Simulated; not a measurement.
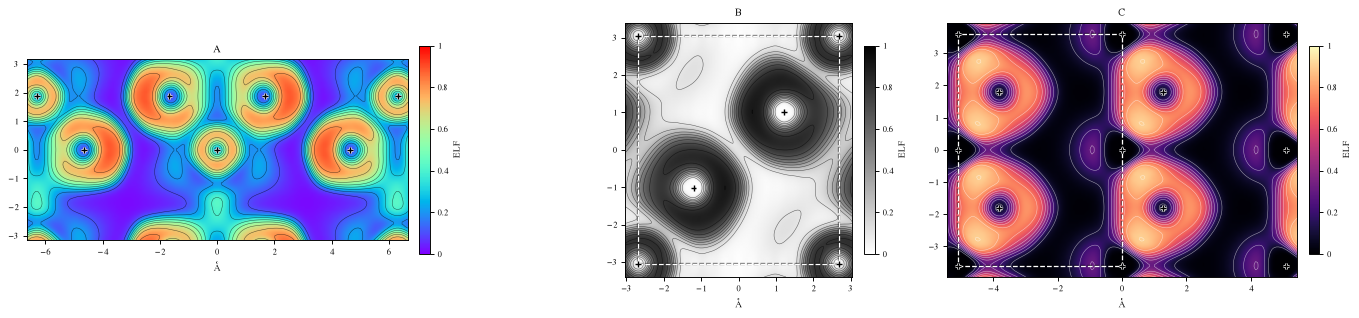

The ELF of 3 systems, each on a plane through atoms (crosses mark nuclei in the plane).

Computed with DFT, PBEsol, PAW with the program's default frozen-core files, scalar-relativistic; relaxation of cell and atoms.

System 1: MoSe2, the (110) plane of the conventional cell. Space group P6₃/mmc; computed pressure about 2 GPa in this cell; computed without spin polarisation.

System 2: BeSe, the (101) plane of the conventional cell. Space group F-43m; computed pressure about 2 GPa in this cell.

```cif
data_structure
_symmetry_space_group_name_H-M 'P 1'
_symmetry_Int_Tables_number 1
_cell_length_a 5.0879
_cell_length_b 5.0879
_cell_length_c 5.0879
_cell_angle_alpha 90.000
_cell_angle_beta 90.000
_cell_angle_gamma 90.000
_cell_volume 131.71
loop_
_atom_site_label
_atom_site_type_symbol
_atom_site_fract_x
_atom_site_fract_y
_atom_site_fract_z
_atom_site_occupancy
Be1 Be 0.50000 0.00000 0.50000 1
Be2 Be 0.00000 0.00000 0.00000 1
Be3 Be 0.00000 0.50000 0.50000 1
Be4 Be 0.50000 0.50000 0.00000 1
Se1 Se 0.25000 0.25000 0.75000 1
Se2 Se 0.75000 0.25000 0.25000 1
Se3 Se 0.75000 0.75000 0.75000 1
Se4 Se 0.25000 0.75000 0.25000 1
```

System 3: ZrS2, the (110) plane of the conventional cell. Space group P-3m1; a cell that goes back to a database of computed crystals (as listed there, or changed since), not necessarily the ambient phase; computed pressure about 7 GPa in this cell.

Q: Match each panel to its system.

A: Panel A is system 1, MoSe2: the plane holds Mo and Se. Mo–Se (2.51 Å): the ELF is about 0.50 at the midpoint. Panel B is system 3, ZrS2: the plane holds Zr and S. Zr–S (2.51 Å): the ELF peaks at about 0.85 in the valence shell of S, 0.8 Å from its nucleus, and is about 0.35 at the midpoint. Panel C is system 2, BeSe: the plane holds Be and Se. Be–Se (2.20 Å): the ELF peaks at about 0.90 between the atoms: a shared but strongly polarised pair.

Cost: 3 timed runs behind this (PBEsol relaxation; inputs of 2 to 6 atoms) took 4.1 to 17 s of wall time each, on one thread of Intel Xeon 6975P-C (Granite Rapids). Launch command: `dft run input.yaml --threads 1 --pin off --max-ram 3072MiB --backend cpu --events-out ev --progress --plain --runs-dir out`. The hosts were shared, so the times are rough. The program was a development build.
